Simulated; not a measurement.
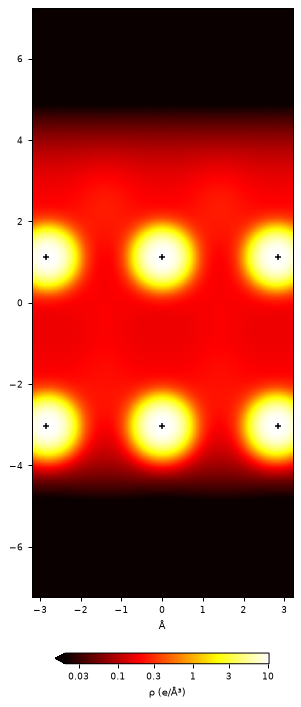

The valence pseudo-density on a plane through atoms (crosses mark nuclei in the plane).

Method: DFT PBE+D3(BJ), scalar-relativistic, plane waves, PAW.

Candidates:
A. Ti (slab), a = 5.71 Å, b = 5.71 Å, c = 23.06 Å, α = 90.00°, β = 90.00°, γ = 90.00°. Relaxed with some atoms or directions held in place (force components of up to 0.5 eV/Å remain); computed without spin polarisation.
B. AlAs, a = 5.66 Å, b = 5.66 Å, c = 5.66 Å, α = 90.00°, β = 90.00°, γ = 90.00°. Space group F-43m.

Which candidate gave the map?

Answer. Candidate A: Ti on the (100) plane of the calculation cell, a cut from vacuum to vacuum, which holds Ti. Ti–Ti (2.86 Å): ρ is about 0.2 e/Å³ halfway.

Run times: of two timed runs behind this, the shorter took 1.8 s of wall time and the longer 27 s, on 4 threads of AMD EPYC 9R45 (Zen 5) or Arm Neoverse V1. Shared hosts; development build.
